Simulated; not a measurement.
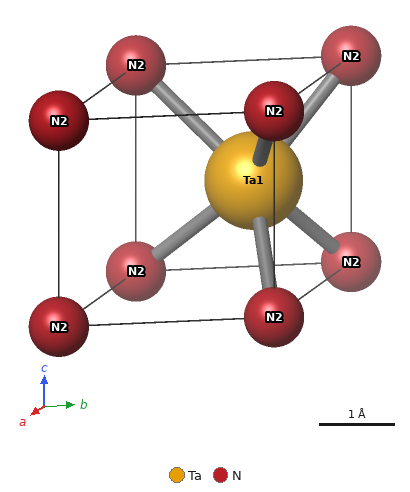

**Figure 1.** The structure (ball-and-stick view of the cell of the calculation, seen slightly off an axis; atoms are numbered from 1 in the order of the input). Near neighbours in the crystal (not all of them lie inside the picture): Ta has 6 N at 2.22 Å and 8 Ta at 2.87 to 2.92 Å; N has 6 Ta at 2.22 Å.

## TaN: a changed input and its effect

System: TaN (2 atoms in the cell).
Method of the first run: DFT PBEsol, scalar-relativistic, plane waves, PAW, no spin polarisation.

The structure derives from an entry of the Crystallography Open Database. Text and figures count atoms from 1; the logs count them from 0 in places.

**Input, the first run**
```yaml
crystal:
  lattice:
    - [2.9239890447, 0.0, 0.0]
    - [-1.4619945224, 2.5322487931, 0.0]
    - [0.0, 0.0, 2.8707276427]
  atoms:
    - { symbol: Ta, position: [0.3333333333, 0.6666666667, 0.5] }
    - { symbol: "N", position: [0.0, 0.0, 0.0] }
basis:
  ecutwfc: 420
kpoints:
  mp_grid: { grid: [24, 24, 18] }
hamiltonian:
  xc: pbesol
scf:
  occupations: { method: gaussian, width: 0.1 }
output:
  forces: true
  stress: true
  eigenvalues: true
```

Command:
```bash
dft run input.yaml --threads 1 --pin off --max-ram 2560MiB --backend cpu --events-out ev --progress --plain --runs-dir out
```

Hardware: 1 thread of Intel Xeon (Sapphire Rapids), 32 GiB of memory available, shared host.

**Output, shortened to warnings, some set-up lines, iterations and results (the first run)**
```
Basis set: ecut = 420 eV, 405 PW (Γ), exchange–correlation on 40×40×40 points (8 copies of the dense FFT grid, shifted against one another)
Symmetry: 12 space group operations
k-points: 610 of 10368 (time reversal used)
Initial density: superposition of atomic densities (neutral atoms: chi_scale 0, normalization atom), corrected by the library's trained network
[...]
SCF iter   1: F=—  HF=-10187.656750 eV  |F-HF|=—  |Δ(HF+E_count)|=         —  Δρ=1.75e-2  dr2=6.22e-2  ethr=1.77e-3  ⟨swp⟩=5.6  Hψ=39452  notcnv=0
SCF iter   2: F=—  HF=-10187.649915 eV  |F-HF|=—  |Δ(HF+E_count)|=   6.84e-3  Δρ=1.06e-2  dr2=2.66e-2  ethr=3.46e-4  ⟨swp⟩=1.0  Hψ=12810  notcnv=0
SCF iter   3: F=—  HF=-10187.644064 eV  |F-HF|=—  |Δ(HF+E_count)|=   5.85e-3  Δρ=1.11e-3  dr2=1.50e-4  ethr=1.48e-4  ⟨swp⟩=2.1  Hψ=11256  notcnv=0
SCF iter   4: F=—  HF=-10187.643995 eV  |F-HF|=—  |Δ(HF+E_count)|=   6.84e-5  Δρ=2.21e-4  dr2=6.74e-6  ethr=8.35e-7  ⟨swp⟩=2.0  Hψ=12834  notcnv=0
SCF iter   5: F=—  HF=-10187.644009 eV  |F-HF|=—  |Δ(HF+E_count)|=   1.39e-5  Δρ=1.83e-5  dr2=3.26e-8  ethr=3.75e-8  ⟨swp⟩=2.6  Hψ=11847  notcnv=0
SCF iter   6: F=-10187.644009 eV  HF=-10187.644009 eV  |F-HF|=1.44e-10  |Δ(HF+E_count)|=  3.35e-10  Δρ=3.14e-6  dr2=6.01e-10  ethr=1.81e-10  ⟨swp⟩=2.4  Hψ=29432  notcnv=0
SCF 1 converged in 6 iterations: F = -10187.644009 eV  dr2 = 6.01e-10
SCF converged after 6 iterations
Free energy (F): -10187.644009 eV
Harris-Foulkes:  -10187.644009 eV  (|F-HF|=1.44e-10)
Internal energy: -10187.643665 eV  (E = F + TS)
E sigma→0 (E₀):  -10187.643837 eV
Entropy (-TS):   -0.000344 eV (-0.172 meV/atom)
Fermi energy:    20.365830 eV
--- Per-component energies (eV) ---
  E_band       = -49.164695
  E_kinetic    = 499.967855
  E_local      = -595.478238  (includes V_loc(G=0)·N_el)
  E_nonlocal   = 62.701320
  E_hartree    = 200.442588
  E_xc         = -278.241960
  E_vxc        = -282.106855  (∫ρ·V_xc dr)
  E_paw        = -8395.498106  (= ΣΔE_a)
  E_vpaw       = -135.133879  (= ΣTr[D̂ρ^β])
  E_aug_tail   = 0.000177  (compensation charges beyond the density's cutoff)
  E_ewald      = -1681.779046
  E_core_change = 0.241745  (= ΣΔE_core)
  E_smearing   = -0.000344  (= −TS)
  E_closure    = 0.000000  (closes the sum)
  Σ components = -10187.644009   (vs F -10187.644009, Δ=0.00e0)
--- Forces (eV/Å), atoms counted from 1 ---
  atom   1  Ta     0.00000000    -0.00000000     0.00000000
  atom   2  N      0.00000000    -0.00000000     0.00000000
  max |Σ_I F_I| component: 5.92e-16 eV/Å
--- Stress (GPa, compression-positive) ---
       -0.003143       0.000000       0.000000
       -0.000000      -0.003143       0.000000
        0.000000       0.000000       0.009158
  P = ⅓ Tr σ = 0.0010 GPa (0.010 kbar)
```

The input of the second run differs as follows (lines with − go, lines with + come):
```diff
-    - [2.9239890447, 0.0, 0.0]
-    - [-1.4619945224, 2.5322487931, 0.0]
-    - [0.0, 0.0, 2.8707276427]
+    - [3.0117087161, 0.0, 0.0]
+    - [-1.505854358, 2.6082162569, 0.0]
+    - [0.0, 0.0, 2.8415688041]
-  xc: pbesol
+  xc: r2scan
+  n_extra_bands: 32
+  mixing: { preconditioner: none }
```

How does the second run compare with the first run?

The total energies belong to different methods, so their difference says nothing on which is more stable or more accurate. The pressure goes from 0.00 to −10.65 GPa. The volume per atom goes from 10.63 to 11.16 Å³. The functional changes from PBEsol to r2SCAN. The SCF takes 8 iterations against 6. On the same kind of shared host the second run took about 4.2 times as long.

**Output, shortened to warnings, some set-up lines, iterations and results (the second run)**
```
Warning: basis.ecutwfc = 420 eV is below the records' recommended 500 eV, and the density's cutoff is lower with it unless basis.ecutrho_ratio is high enough to keep the records' density cutoff: compare with a run at a higher cutoff
Basis set: ecut = 420 eV, 405 PW (Γ), exchange–correlation on 96×96×80 points (64 copies of the dense FFT grid, shifted against one another)
Symmetry: 12 space group operations
k-points: 610 of 10368 (time reversal used)
Initial density: superposition of atomic densities (neutral atoms: chi_scale 0, normalization atom), corrected by the library's trained network
[...]
SCF iter   1: F=—  HF=-10331.629625 eV  |F-HF|=—  |Δ(HF+E_count)|=         —  Δρ=1.09e-2  dr2=1.22e-2  dr2_τ=1.13e-1  ethr=1.77e-3  ⟨swp⟩=5.2  Hψ=102937  notcnv=0  defer=11452
SCF iter   2: F=—  HF=-10331.722136 eV  |F-HF|=—  |Δ(HF+E_count)|=   9.25e-2  Δρ=6.83e-3  dr2=5.07e-3  dr2_τ=3.78e-4  ethr=6.77e-5  ⟨swp⟩=2.0  Hψ=36688  notcnv=0  defer=15772
SCF iter   3: F=—  HF=-10331.727750 eV  |F-HF|=—  |Δ(HF+E_count)|=   5.61e-3  Δρ=6.92e-3  dr2=1.26e-2  dr2_τ=1.26e-3  ethr=2.82e-5  ⟨swp⟩=2.0  Hψ=15694  notcnv=0  defer=15772 …
SCF iter   4: F=—  HF=-10331.724807 eV  |F-HF|=—  |Δ(HF+E_count)|=   2.94e-3  Δρ=1.36e-3  dr2=4.55e-4  dr2_τ=2.51e-5  ethr=2.82e-5  ⟨swp⟩=2.1  Hψ=11662  notcnv=0  defer=15772
SCF iter   5: F=—  HF=-10331.724711 eV  |F-HF|=—  |Δ(HF+E_count)|=   9.63e-5  Δρ=3.16e-4  dr2=2.11e-5  dr2_τ=2.85e-6  ethr=2.53e-6  ⟨swp⟩=2.0  Hψ=12632  notcnv=0  defer=15772
SCF iter   6: F=—  HF=-10331.724714 eV  |F-HF|=—  |Δ(HF+E_count)|=   2.82e-6  Δρ=1.51e-4  dr2=5.43e-6  dr2_τ=1.62e-7  ethr=1.17e-7  ⟨swp⟩=1.2  Hψ=10380  notcnv=0  defer=15772
SCF iter   7: F=—  HF=-10331.724713 eV  |F-HF|=—  |Δ(HF+E_count)|=   3.24e-7  Δρ=3.64e-5  dr2=3.23e-7  dr2_τ=8.21e-9  ethr=3.02e-8  ⟨swp⟩=1.9  Hψ=11310  notcnv=0  defer=15772
SCF iter   8: F=-10331.724713 eV  HF=-10331.724713 eV  |F-HF|=5.53e-9  |Δ(HF+E_count)|=   1.45e-8  Δρ=6.26e-6  dr2=9.45e-9  dr2_τ=3.53e-10  ethr=5.56e-10  ⟨swp⟩=11.8  …
SCF 1 converged in 8 iterations: F = -10331.724713 eV  dr2 = 9.45e-9
SCF converged after 8 iterations
Free energy (F): -10331.724713 eV
Harris-Foulkes:  -10331.724713 eV  (|F-HF|=5.53e-9)
Internal energy: -10331.724369 eV  (E = F + TS)
E sigma→0 (E₀):  -10331.724541 eV
Entropy (-TS):   -0.000345 eV (-0.172 meV/atom)
Fermi energy:    19.493971 eV
--- Per-component energies (eV) ---
  E_band       = -81.474201
  E_kinetic    = 499.043963
  E_local      = -631.320153  (includes V_loc(G=0)·N_el)
  E_nonlocal   = 58.922441
  E_hartree    = 211.858472
  E_xc         = -265.090519
  E_vxc        = -307.511928  (∫ρ·V_xc dr)
  E_paw        = -8551.774095  (= ΣΔE_a)
  E_vpaw       = -140.121327  (= ΣTr[D̂ρ^β])
  E_aug_tail   = 0.000195  (compensation charges beyond the density's cutoff)
  E_vtau       = 15.796022  (kinetic-family band-sum trace: ∫τ·v_τ [+ j·A + Jᵃ·Aᵃ] dr)
  E_ewald      = -1652.578828
  E_core_change = -0.785845  (= ΣΔE_core)
  E_smearing   = -0.000345  (= −TS)
  E_closure    = -0.000000  (closes the sum)
  Σ components = -10331.724713   (vs F -10331.724713, Δ=0.00e0)
--- Forces (eV/Å), atoms counted from 1 ---
  atom   1  Ta     0.00000000     0.00000000     0.00000000
  atom   2  N      0.00000000     0.00000000     0.00000000
  max |Σ_I F_I| component: 5.18e-16 eV/Å
--- Stress (GPa, compression-positive) ---
      -18.712897       0.000000      -0.000000
        0.000000     -18.712897      -0.000000
       -0.000000      -0.000000       5.483121
  P = ⅓ Tr σ = -10.6476 GPa (-106.476 kbar)
```

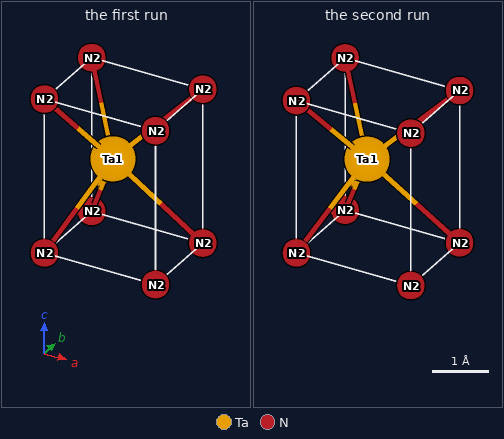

**Figure 2.** The two input geometries at one scale (ball-and-stick view of the cell of the calculation, seen slightly off an axis). The atoms keep their places relative to the cell (all moves are under 0.005 Å). Cell: a = b 2.924 → 3.012 Å (+3.0 %), c 2.871 → 2.842 Å (−1.0 %). Volume +5.0 %. Among the contacts that change: Ta1–Ta1 2.924 → 3.012 Å, Ta1–N2 2.216 → 2.245 Å.

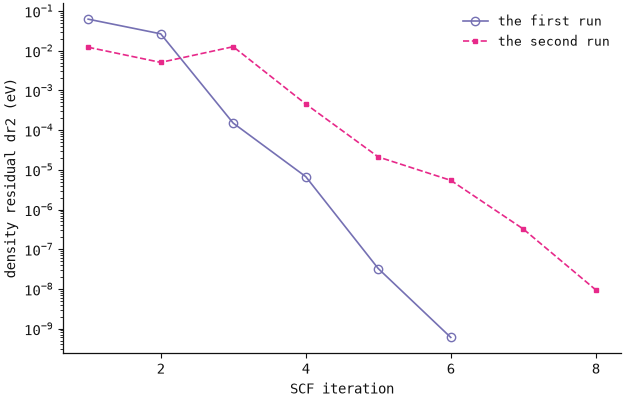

**Figure 3.** Convergence of the two runs: density residual dr2 against the SCF iteration. The first run takes 6 iterations in all, and the second run takes 8.

**The two runs side by side**

| quantity | the first run | the second run |
| --- | --- | --- |
| outcome | converged | converged |
| free energy per atom (eV) | −5093.8220 | −5165.8624 |
| gap on the mesh (eV) | 0.00 | 0.00 |
| pressure (GPa) | 0.00 | −10.65 |
| volume per atom (Å³) | 10.63 | 11.16 |
| largest force (eV/Å) | 0.000 | 0.000 |
| SCF iterations | 6 | 8 |
| irreducible k-points | 610 | 610 |
| plane waves at Γ | 405 | 405 |
| wall time (shared host) | 8.7 s | 36 s |

For both runs: Spin–orbit coupling is left out, which matters for Ta. For the second run: These settings are looser than, or depart from, a standard set-up, so the numbers are not reference values for this system. Warnings: the cutoff is below the recommended one.
